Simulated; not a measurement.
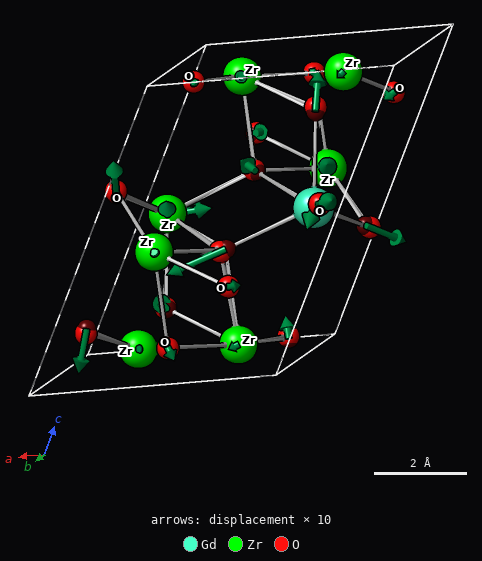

This is a relaxation of a defect cell of composition GdZr7O16. The starting structure is drawn faded, the final one solid; green arrows show the displacements, magnified 10 times.

A ball-and-stick model of the cell of the calculation, seen from a free direction.

The calculation used DFT PBE, scalar-relativistic, plane waves, PAW. Settings: plane-wave cutoff 420 eV; k-point mesh 2 × 2 × 2; occupations gaussian; smearing width 0.02 eV; mesh shifted by (0.5, 0.5, 0.5); collinear spin; atoms relaxed in a fixed cell; force threshold 0.03 eV/Å; at most 40 steps.

Atoms of which element are displaced furthest, and by how much?

Oxygen: up to 0.15 Å, against 0.07 Å for zirconium.

What happened in the run?

The energy falls by 0.832 eV per cell of the calculation in 6 accepted moves (7 points after the start). The largest force component goes from 2.1 to 0.012 eV/Å. The line search rejected the trial step at point 6 of the run, counted from 0. The atom that moves furthest is an O atom (0.15 Å roughly along [2 1 −1]). By element the largest moves are O 0.15 Å, Zr 0.07 Å, Gd 0.07 Å. The cell doesn't change. Some distances before and after: Gd–O 2.058 → 2.207 Å, Gd–O 2.175 → 2.320 Å, Gd–O 2.167 → 2.301 Å, Gd–O 2.083 → 2.194 Å. Bond angles that change, for instance: Zr–O–Zr 145.8° → 152.1°, Zr–O–Zr 132.6° → 138.4°, Gd–O–Zr 106.7° → 102.2°. The run took 55 s on 8 threads of Arm Neoverse V2, with other jobs on the host, peak memory 1.6 GiB.

Limits of the set-up: the k-point mesh is coarse for a cell with partly filled bands; the periodic images lie only 6.8 Å apart, so the values are limited by the cell's size.
